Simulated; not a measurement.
**FeAgO2: single-point calculation**

System: FeAgO2 (R-3m, 4 atoms in the cell).
Method: DFT PBEsol+U, spin-orbit coupling, plane waves, PAW, Ueff = 2 eV on Fe d.

The structure derives from an entry of the Crystallography Open Database. The run did not end well. It belongs to a series of runs on one base structure; here: spin-orbit coupling, moments along [0, 1, 0].

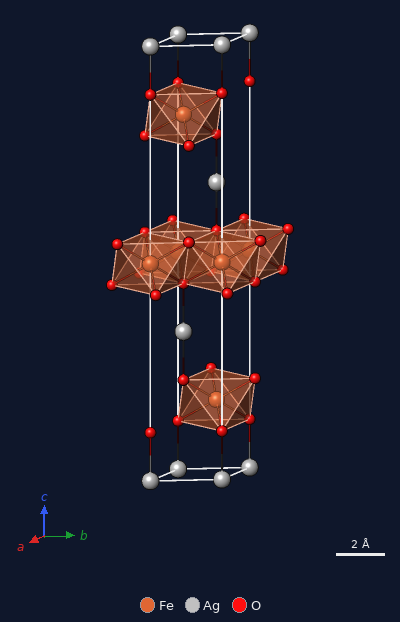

Figure 1. The structure as given in the input (polyhedral view of the cell 3 times as large as that of the calculation, set on its symmetry axes, seen slightly off an axis; polyhedra are completed across the faces of the cell). An atom can appear more than once, as a periodic image.

**Outcome**

```csv
quantity,value
outcome,stopped at the time limit
space group (tolerance 0.01 Å),R-3m (166)
hardware,"4 threads of Arm Neoverse V2, 24 GiB of memory available, shared host"
wall time,2.5 min (CPU time 10 min)
peak memory,3.1 GiB
```

**What went wrong**

The run was cut off by its time limit, so the output is incomplete. Warnings of the run: the SCF threshold is looser than advised for the printed stress.

**Input file**
```yaml
crystal:
  lattice:
    - [1.5195507533, 0.8773130365, 6.1966711339]
    - [-1.5195507533, 0.8773130365, 6.1966711339]
    - [0.0, -1.754626073, 6.1966711339]
  atoms:
    - { symbol: Fe, position: [0.5, 0.5, 0.5], spin: 4.25, spin_axis: [0.0, 1.0, 0.0] }
    - { symbol: Ag, position: [0.0, 0.0, 0.0] }
    - { symbol: O, position: [0.1112, 0.1112, 0.1112] }
    - { symbol: O, position: [0.8888, 0.8888, 0.8888] }
basis:
  ecutwfc: 420
  ecutrho_ratio: 4
kpoints:
  mp_grid: { grid: [12, 12, 12] }
hamiltonian:
  xc: pbesol
  hubbard: { sites: [{ species: Fe, l: d, u_eff: 2.0 }] }
scf:
  occupations: { method: gaussian, width: 0.05 }
  lower_state_search: "off"
  convergence: { dr2_threshold: 1.0e-09 }
output:
  forces: true
  stress: true
  eigenvalues: true
  populations: true
  hubbard: { sites: [{ species: Fe, l: d }] }
magnetization:
  noncollinear: true
  spin_orbit: true
checkpoint:
  read: start.run
  write: ck
  compress: false
  write_wavefunctions: false
  write_every: 100000
```

Launched with:
```bash
dft run input.yaml --threads 4 --pin off --max-ram 9216MiB --backend cpu --events-out ev --progress --plain --runs-dir out
```

**What the program printed**
```
Warning: output.stress: scf.convergence.dr2_threshold = 1e-9 eV is looser than the 4e-10 eV advised for a printed stress (1e-10 eV for each atom of the cell: 4). What an SCF threshold leaves in a stress goes as its square root, and in the free energy as the threshold itself, and one threshold admits the most on a small cell: of the crystals measured, under no hybrid functional and no lock of the moments, on runs that ended without the residual-converged pass, on stresses that held no estimate of that error, the worst erred by over 100 MPa in a component at 1e-7 eV an atom and by under 5 at 1e-10. Set scf.convergence.dr2_threshold to 4e-10 eV or tighter. The threshold is an SCF's pass mark: one that does not reach it within its budget of iterations ends unconverged, or closes short of it on a stop that the run arms, and scf.convergence.dr2_threshold's page says what that costs each kind of run
Warning: checkpoint.read: spin treatment differs: saved collinear, current noncollinear; the saved charge density seeds this run and the saved magnetisation is carried along the axis that this deck's starting moments share; the saved density holds an absolute magnetisation of 5.0e0 μB; saved orbitals are not carried; the saved PAW projector densities are carried along that axis; the saved DFT+U occupations are carried along that axis
basis.fft_grid_basis auto: the FFT boxes are laid along the combinations [[1, 0, -1], [0, 1, -1], [0, 0, 1]] of the cell's own vectors, 3.039, 3.039 and 6.440 Å long. The dense box has 24×24×45 points. Along the cell's own vectors, as sized, it would have 45×45×45, 3.52 times as many. basis.fft_grid_basis: typed keeps the cell's own vectors: state it where this run's energies or levels are differenced outside the engine with another run's, or held beside a run that keeps those vectors.
Fe: projections on atomic orbitals take those of the free atom [Ne] 3s2 3p6 3d6 4s2, of charge +0.00 (hamiltonian.pseudopotentials.projection_atoms); the dataset's partial waves leave at most 1.4e-9 of an orbital's norm unspanned inside its sphere
Ag: projections on atomic orbitals take those of the free atom [Ar 3d10] 4s2 4p6 4d10 5s1, of charge +0.00 (hamiltonian.pseudopotentials.projection_atoms); the dataset's partial waves leave at most 9.1e-8 of an orbital's norm unspanned inside its sphere
O: projections on atomic orbitals take those of the free atom [He] 2s2 2p4, of charge +0.00 (hamiltonian.pseudopotentials.projection_atoms); the dataset's partial waves leave at most 1.5e-11 of an orbital's norm unspanned inside its sphere
Engine: dft, aarch64-unknown-linux-gnu
Pseudopotentials: kind: paw_fr
Pseudopotential: Fe, paw_fr, valence charge 16, recommended cutoff 420 eV (normal), Fe.paw#standard-fr
Pseudopotential: Ag, paw_fr, valence charge 19, recommended cutoff 420 eV (normal), Ag.paw#standard-fr
Pseudopotential: O, paw_fr, valence charge 6, recommended cutoff 420 eV (normal), O.paw#standard-fr
Functional definition: PBEsol
  exchange = pbesol_x
  correlation = pbesol_c
Crystal: 4 atoms, lattice volume = 49.565 Å³
Basis set: ecut = 420 eV, 951 PW (Γ), FFT grids on a1−a3, a2−a3, a3, exchange–correlation on 48×48×90 points (8 copies of the dense FFT grid, shifted against one another)
Bands: 58, of which v1, the nominal top of the filled ones, is band 47 counted from 1 (46 counted from 0)
Symmetry: 2 space group operations + 2 with time reversal
Magnetic group: BNS 12.62 (UNI 69), of the structure as read, at distance tolerance 3.7e-5 Å
k-points: 476 of 1728 (time reversal used)
Projection manifold: j_resolved (fully-relativistic pseudo-atomic orbitals)
Non-local potential: Fe, projectors of the file, l = 0: 3, l = 1: 4, l = 2: 6, l = 3: 2
Non-local potential: Ag, projectors of the file, l = 0: 3, l = 1: 4, l = 2: 4, l = 3: 2
Non-local potential: O, projectors of the file, l = 0: 2, l = 1: 4, l = 2: 2
PAW form: soft (Blöchl's): semilocal exchange-correlation on the pseudo side does not see the compensation charge
PAW frozen core: Fe, regenerated for the run's functional, and the local potential with it (the file was generated under x = pbe(κ = 0.804, μ = 0.2195149727645171), c = pbe(β = 0.06672455060314922))
PAW frozen core: Ag, regenerated for the run's functional, and the local potential with it (the file was generated under x = pbe(κ = 0.804, μ = 0.2195149727645171), c = pbe(β = 0.06672455060314922))
PAW frozen core: O, regenerated for the run's functional, and the local potential with it (the file was generated under x = pbe(κ = 0.804, μ = 0.2195149727645171), c = pbe(β = 0.06672455060314922))
PAW one-centre angular grid: Fe, 590 points (default); XC on 64 Gauss nodes
PAW one-centre angular grid: Ag, 590 points (default); XC on 96 Gauss nodes
PAW one-centre angular grid: O, 110 points (default); XC on 64 Gauss nodes
Initial density: read from a saved state, or passed on in memory by an earlier SCF of this step, an earlier step, the calling program or the single point that the run made first
Starting moments: Σ|m| = 4.25 μB on 1 of 4 sites; this step starts from the density that it was given
Initial wavefunctions: pseudopotential atomic-orbital guess
Functional: x = pbesol(κ = 0.804, μ = 0.12345679012345678), c = pbesol(β = 0.046)
iter 1 solved again at ethr=2.40e-6 eV; its pass at ethr=3.10e-3 eV (dr2=1.13e-3 eV) is discarded
SCF iter   1: F=—  HF=-13092.470801 eV  |F-HF|=—  |Δ(HF+E_count)|=         —  Δρ=2.44e-3  dr2=6.32e-4  dr2_m=2.03e-4  ethr=2.40e-6  |M|=5.00e0 ∫|m|=5.00e0 μB  |m|>n=0.0e0 m-floor=0.0e0 τ_xc=9.8e-16 mc-row=0.0e0  β_m=0.30  ⟨swp⟩=2.5  Hψ=186463  notcnv=0
preconditioner: auto → none  [insulator: Δε(μ)=0.323 eV  Ē_g=10.015 eV  σ=0.050 eV  W_gap=1.00  n_scr=16 (ndim 8)  ℏωp=29.4 eV  f_vac=0.014  D(μ)=0.00/eV (n_scr^D=0)  ε∞_Penn≈9.6]
SCF iter   2: F=—  HF=-13092.471123 eV  |F-HF|=—  |Δ(HF+E_count)|=   3.22e-4  Δρ=1.58e-3  dr2=2.02e-4  dr2_m=1.54e-4  ethr=1.34e-6  |M|=5.00e0 ∫|m|=5.00e0 μB  |m|>n=0.0e0 m-floor=0.0e0 τ_xc=1.0e-3 mc-row=0.0e0  β_m=0.65  ⟨swp⟩=2.0  Hψ=30434  notcnv=0
SCF iter   3: F=—  HF=-13092.473296 eV  |F-HF|=—  |Δ(HF+E_count)|=   2.17e-3  Δρ=2.57e-3  dr2=3.93e-3  dr2_m=3.72e-4  ethr=4.30e-7  |M|=4.99e0 ∫|m|=4.99e0 μB  |m|>n=0.0e0 m-floor=0.0e0 τ_xc=5.2e-3 mc-row=0.0e0  β_m=0.50  ⟨swp⟩=2.0  Hψ=53171  notcnv=0
SCF iter   4: F=—  HF=-13092.472976 eV  |F-HF|=—  |Δ(HF+E_count)|=   3.19e-4  Δρ=9.32e-4  dr2=4.11e-4  dr2_m=1.04e-4  ethr=4.30e-7  |M|=4.99e0 ∫|m|=4.99e0 μB  |m|>n=0.0e0 m-floor=0.0e0 τ_xc=6.1e-3 mc-row=0.0e0  β_m=0.67  ⟨swp⟩=2.1  Hψ=51976  notcnv=0
SCF iter   5: F=—  HF=-13092.473661 eV  |F-HF|=—  |Δ(HF+E_count)|=   6.85e-4  Δρ=5.94e-4  dr2=1.46e-4  dr2_m=4.41e-5  ethr=4.30e-7  |M|=4.99e0 ∫|m|=4.99e0 μB  |m|>n=0.0e0 m-floor=0.0e0 τ_xc=1.1e-2 mc-row=0.0e0  β_m=0.67  ⟨swp⟩=2.0  Hψ=49199  notcnv=0
SCF iter   6: F=—  HF=-13092.473947 eV  |F-HF|=—  |Δ(HF+E_count)|=   2.85e-4  Δρ=4.59e-4  dr2=1.17e-4  dr2_m=1.77e-5  ethr=3.11e-7  |M|=4.98e0 ∫|m|=4.98e0 μB  |m|>n=0.0e0 m-floor=0.0e0 τ_xc=1.5e-2 mc-row=0.0e0  β_m=0.69  ⟨swp⟩=2.0  Hψ=49890  notcnv=0
SCF iter   7: F=—  HF=-13092.473974 eV  |F-HF|=—  |Δ(HF+E_count)|=   2.73e-5  Δρ=1.85e-4  dr2=1.87e-5  dr2_m=3.82e-6  ethr=2.49e-7  |M|=4.98e0 ∫|m|=4.98e0 μB  |m|>n=0.0e0 m-floor=0.0e0 τ_xc=1.7e-2 mc-row=0.0e0  β_m=0.64  ⟨swp⟩=2.0  Hψ=40793  notcnv=0
SCF iter   8: F=—  HF=-13092.473976 eV  |F-HF|=—  |Δ(HF+E_count)|=   2.28e-6  Δρ=3.81e-5  dr2=3.54e-7  dr2_m=2.53e-7  ethr=3.98e-8  |M|=4.98e0 ∫|m|=4.98e0 μB  |m|>n=0.0e0 m-floor=0.0e0 τ_xc=1.7e-2 mc-row=0.0e0  β_m=0.78  ⟨swp⟩=2.4  Hψ=42377  notcnv=0
SCF iter   9: F=—  HF=-13092.473971 eV  |F-HF|=—  |Δ(HF+E_count)|=   5.10e-6  Δρ=5.13e-5  dr2=1.58e-6  dr2_m=4.54e-8  ethr=7.53e-10  |M|=4.98e0 ∫|m|=4.98e0 μB  |m|>n=0.0e0 m-floor=0.0e0 τ_xc=1.7e-2 mc-row=0.0e0  β_m=0.78  ⟨swp⟩=2.0  Hψ=48873  notcnv=0
SCF iter  10: F=—  HF=-13092.473971 eV  |F-HF|=—  |Δ(HF+E_count)|=   2.61e-7  Δρ=1.73e-5  dr2=1.86e-7  dr2_m=3.28e-8  ethr=7.53e-10  |M|=4.98e0 ∫|m|=4.98e0 μB  |m|>n=0.0e0 m-floor=0.0e0 τ_xc=1.7e-2 mc-row=0.0e0  β_m=0.84  ⟨swp⟩=2.0  Hψ=47844  notcnv=0
SCF iter  11: F=—  HF=-13092.473971 eV  |F-HF|=—  |Δ(HF+E_count)|=   6.90e-8  Δρ=9.72e-6  dr2=2.13e-8  dr2_m=1.41e-8  ethr=3.95e-10  |M|=4.98e0 ∫|m|=4.98e0 μB  |m|>n=0.0e0 m-floor=0.0e0 τ_xc=1.7e-2 mc-row=0.0e0  β_m=0.92  ⟨swp⟩=2.1  Hψ=40046  notcnv=0
SCF iter  12: F=—  HF=-13092.473971 eV  |F-HF|=—  |Δ(HF+E_count)|=   7.57e-8  Δρ=6.71e-6  dr2=2.33e-8  dr2_m=3.04e-9  ethr=4.53e-11  |M|=4.98e0 ∫|m|=4.98e0 μB  |m|>n=0.0e0 m-floor=0.0e0 τ_xc=1.7e-2 mc-row=0.0e0  β_m=0.96  ⟨swp⟩=2.0  Hψ=48688  notcnv=0
SCF iter  13: F=—  HF=-13092.473971 eV  |F-HF|=—  |Δ(HF+E_count)|=   4.46e-9  Δρ=5.29e-6  dr2=1.23e-8  dr2_m=6.41e-10  ethr=4.53e-11  |M|=4.98e0 ∫|m|=4.98e0 μB  |m|>n=0.0e0 m-floor=0.0e0 τ_xc=1.7e-2 mc-row=0.0e0  β_m=0.81  ⟨swp⟩=2.0  Hψ=46782  notcnv=0
iter 14 met the thresholds in force, and the SCF goes on: an eigenvalue changes by 0.16 meV, over its tolerance of 0.06 meV (output.eigenvalues, Limitations)
SCF iter  14: F=-13092.473971 eV  HF=-13092.473971 eV  |F-HF|=4.60e-10  |Δ(HF+E_count)|=  7.40e-10  Δρ=1.01e-6  dr2=8.45e-10  dr2_m=1.66e-10  ethr=2.13e-12  |M|=4.98e0 ∫|m|=4.98e0 μB  |m|>n=0.0e0 m-floor=0.0e0 τ_xc=1.7e-2 mc-row=0.0e0  β_m=0.79  ⟨swp⟩=3.1  Hψ=111853  notcnv=0
```

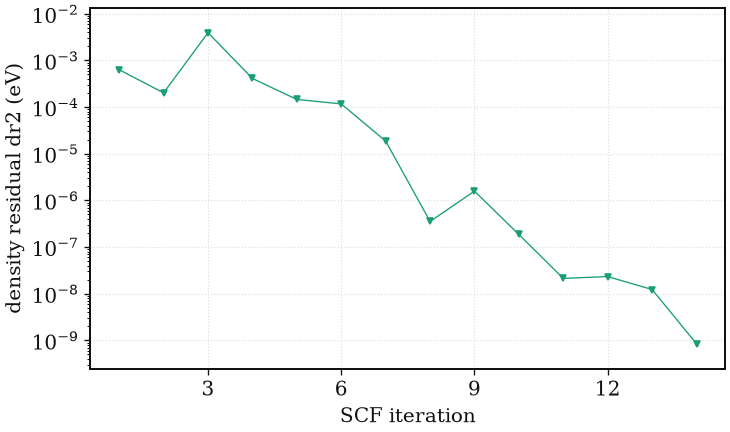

Figure 2. Convergence of the self-consistent field: density residual dr2 against the SCF iteration. The run ended after 14 iterations.
